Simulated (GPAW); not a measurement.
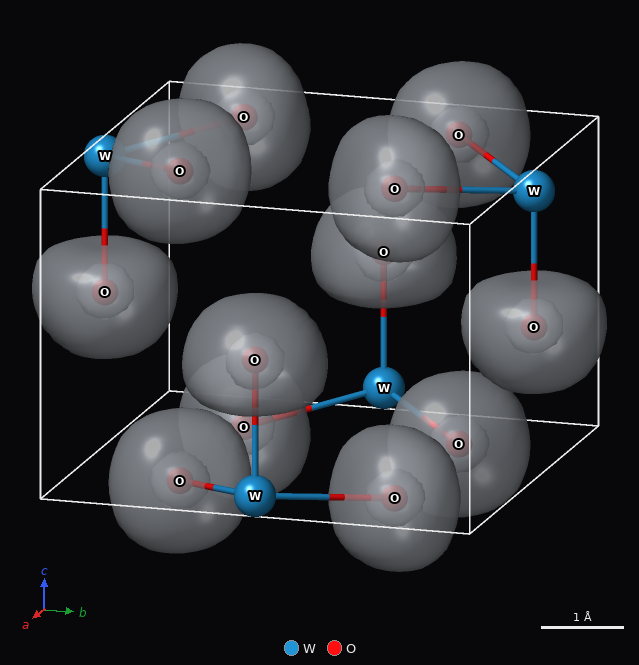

WO3. Isosurface of the ELF at 0.7 (grey), seen slightly off an axis. Only the valence region is drawn (cores and ρ < 0.01 e/Å³ removed). Sticks mark near contacts.

Space group Pmmn; not relaxed (largest force 1.1 eV/Å).

Computed with GPAW 26.7.0, Kohn-Sham DFT of a periodic cell, PBE, GPAW PAW data sets (gpaw-data 1.2.1).

Core electrons are frozen (PAW), and the valence fields are smoothed inside the atomic spheres.

```yaml
crystal:
  lattice:
    - [0.00000, 5.30310, 0.00000]
    - [5.51522, 0.00000, 0.00000]
    - [0.00000, 0.00000, -3.93480]
  atoms:
    - { symbol: W, position: [0.50000, 0.00000, 0.93360] }
    - { symbol: W, position: [0.00000, 0.50000, 0.06640] }
    - { symbol: O, position: [0.50000, 0.00000, 0.49400] }
    - { symbol: O, position: [0.00000, 0.50000, 0.50600] }
    - { symbol: O, position: [0.25000, 0.25000, 0.00000] }
    - { symbol: O, position: [0.25000, 0.75000, 0.00000] }
    - { symbol: O, position: [0.75000, 0.75000, 0.00000] }
    - { symbol: O, position: [0.75000, 0.25000, 0.00000] }
```

Where are the electrons localised?

Answer. The surface consists of six regions wrapped around O (the valence shell of each), counted in one cell of 8 atoms. Any copies at cell faces, edges or corners count once.

Values along some short contacts:
W–O (1.73 Å): the ELF peaks at about 0.80 in the valence shell of O, 0.5 Å from its nucleus, and is about 0.50 at the midpoint. W–O (1.93 Å): the ELF peaks at about 0.80 in the valence shell of O, 0.5 Å from its nucleus, and is about 0.35 at the midpoint.

Time and hardware: the PBE single point behind this (8 atoms in its input) took 71 s (wall time) on one thread of AMD EPYC 9R45 (Zen 5). The host was shared with other jobs.
